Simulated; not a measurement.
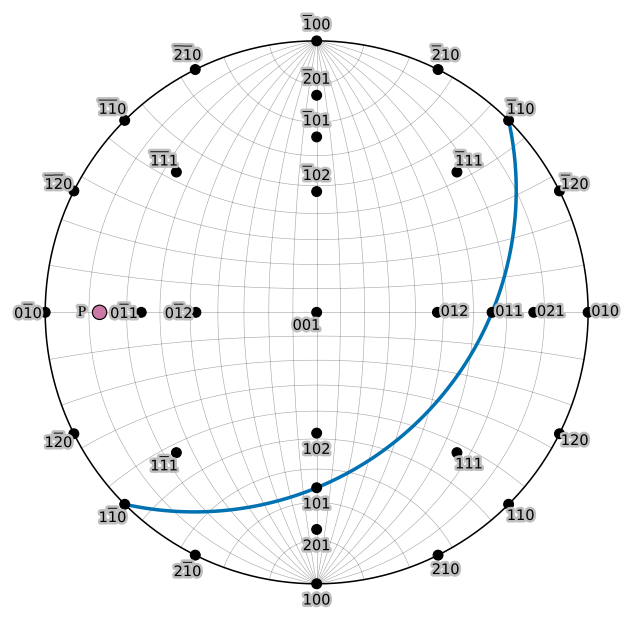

Stereographic projection of plane normals (upper hemisphere) centred on (0 0 1). Crystal: ZrGeS, a calculation's input that goes back to an entry of the Crystallography Open Database (an earlier step may have relaxed or displaced it). Symmetry computed with spglib at a tolerance of 0.002 Å; standard conventional cell.

a = 3.648 Å, b = 3.648 Å, c = 8.094 Å, α = 90.00°, β = 90.00°, γ = 90.00°.

Index the pole marked P.

P is (0 −2 1), 77.3° from the centre.

Which zone does the coloured great circle trace?

The zone [1 1 −1]: its poles satisfy h + k − l = 0.

What is the angle between the normals of (−1 0 2) and (−1 0 1), and what are their d_hkl = 1/|g|?

17.8°; d = 2.710 Å and 3.326 Å.

Time and hardware: a run of the PBE single point behind this (6 atoms in its input) needed 89 s (wall time) on one thread of Intel Xeon Platinum 8559C (Emerald Rapids). The host was shared, and the program was a development build.
